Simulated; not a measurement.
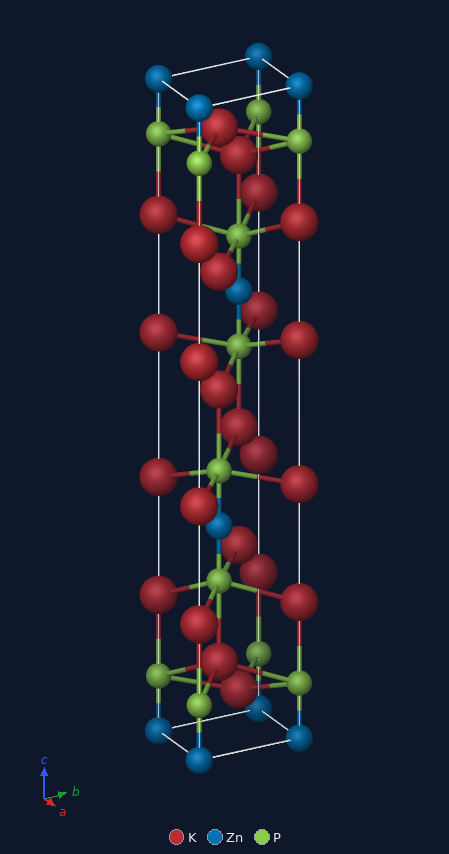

Shown here is a ball-and-stick view of the crystal, taken slightly off an axis. The wireframe shows the conventional unit cell.

The lattice constants are a = 5.664 Å, b = 5.664 Å, c = 26.101 Å, α = 90.00°, β = 90.00°, γ = 120.00°.

The composition is K₄ZnP₂.

Question: Give the crystal system and centring.

Answer: Rhombohedral (trigonal R) lattice; the crystal system is trigonal.

Question: What is Zn bonded to?

Answer: Each Zn has two P in a linear arrangement at about 2.2 Å.

Question: What extended units do the bonds make?

Answer: With all bonds counted the structure is a three-dimensional framework. Leaving out the bonds to K, what remains is separate ZnP2 groups.

The structure comes from a structure as deposited in the Crystallography Open Database. Earlier steps of the study may have refined or changed the cell and positions. It went into a calculation with the program.

Time and hardware: a run of the PBE single point behind this (7 atoms in its input) took 4.6 s of wall time on 4 threads of Arm Neoverse V1, with a peak memory of 0.69 GiB. The host was shared, and the program was a development build.
